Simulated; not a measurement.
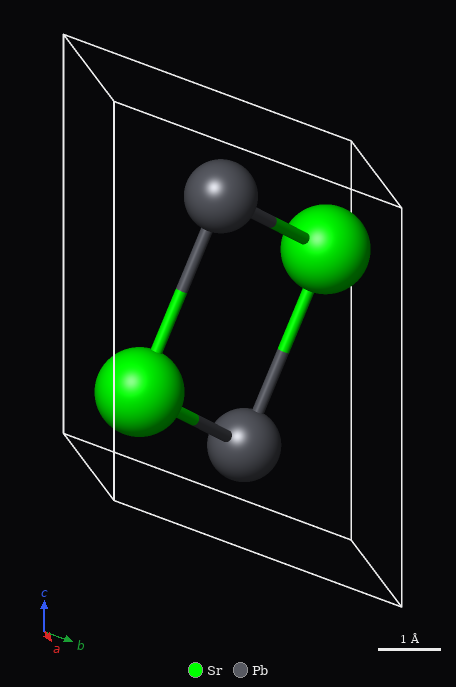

An orthographic ball-and-stick view of the structure, slightly off an axis. The wireframe shows the cell (the run's own, in a reduced setting).

```xyz
4
Lattice="0.0000 0.0000 4.6661 -5.1139 0.0000 0.0000 2.5569 -6.1219 0.0000" Properties=species:S:1:pos:R:3 pbc="T T T"
Sr   -2.5569   -4.4989    1.1665
Sr    0.0000   -1.6230    3.4996
Pb   -2.5569   -1.0331    1.1665
Pb    0.0000   -5.0888    3.4996
```

Method used: DFT r2SCAN, scalar-relativistic, plane waves, PAW. It ran with an energy cutoff of 500 eV, k-points about 0.13 Å⁻¹ apart, Gaussian smearing of 0.1 eV, no spin polarisation.

Question: What does a Bader analysis give?

Answer: Sr +1.33 e; Pb -1.33 e.

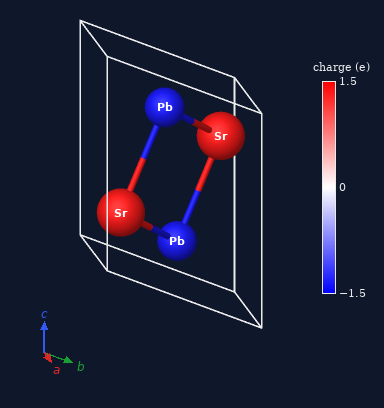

The atoms coloured by those charges.

The initial geometry was a structure as deposited in the Crystallography Open Database. Earlier steps of the study may have refined or changed the cell and positions. It went into a calculation with the program.

A run of the r2SCAN single point behind this (4 atoms in its input) needed 5.9 min of wall time on one thread of Arm Neoverse V2, with a peak memory of 2.1 GiB. The host was shared with other jobs. The program was a development build.
